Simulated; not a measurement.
Consider KTaO₃.

```
K Ta O
1.0
     3.99912    0.00000    0.00000
     0.00000    3.99912    0.00000
     0.00000    0.00000    3.99912
K Ta O
1 1 3
Cartesian
  1.9996 1.9996 1.9996
  0.0000 0.0000 0.0000
  0.0000 1.9996 0.0000
  0.0000 0.0000 1.9996
  1.9996 0.0000 0.0000
```

Space group Pm-3m; a cell that goes back to a database of computed crystals (as listed there, or changed since), not necessarily the ambient phase; computed pressure about −2 GPa in this cell.

The calculation used DFT PBEsol, scalar-relativistic, plane waves, PAW.

What will maps of the valence pseudo-density and electron localisation function show?

Ta–O (2.00 Å): the density is about 0.86 e/Å³ at the midpoint; the ELF peaks at about 0.80 in the valence shell of O, 0.6 Å from its nucleus, and drops to about 0.20 between the two atoms; no shared electron pair shows on this line.
K–O (2.83 Å): ρ is about 0.1 e/Å³ halfway; the ELF is about 0.05 at the midpoint (a closed-shell, largely ionic contact).

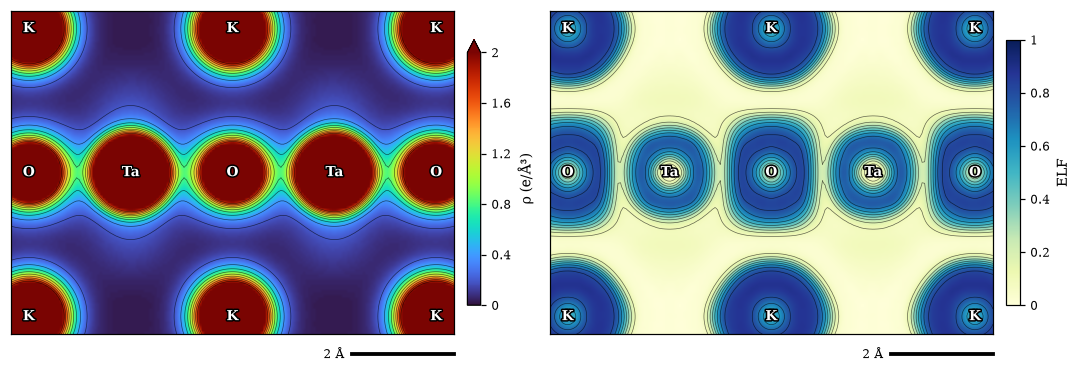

Computed valence pseudo-density and electron localisation function on the (011̄) plane of the conventional cell, in this order. 

The density is the valence pseudo-density of a PAW calculation; it isn't the true density close to the nuclei.

The run behind this (5 atoms in its input) took 16 s of wall time on one thread of AMD EPYC 7R43 (Zen 3), with a peak memory of 0.43 GiB. The command was `dft run input.yaml --threads 1 --pin off --max-ram 2560MiB --backend cpu --events-out ev --progress --plain --runs-dir out`. The host was shared, and the program was a development build.
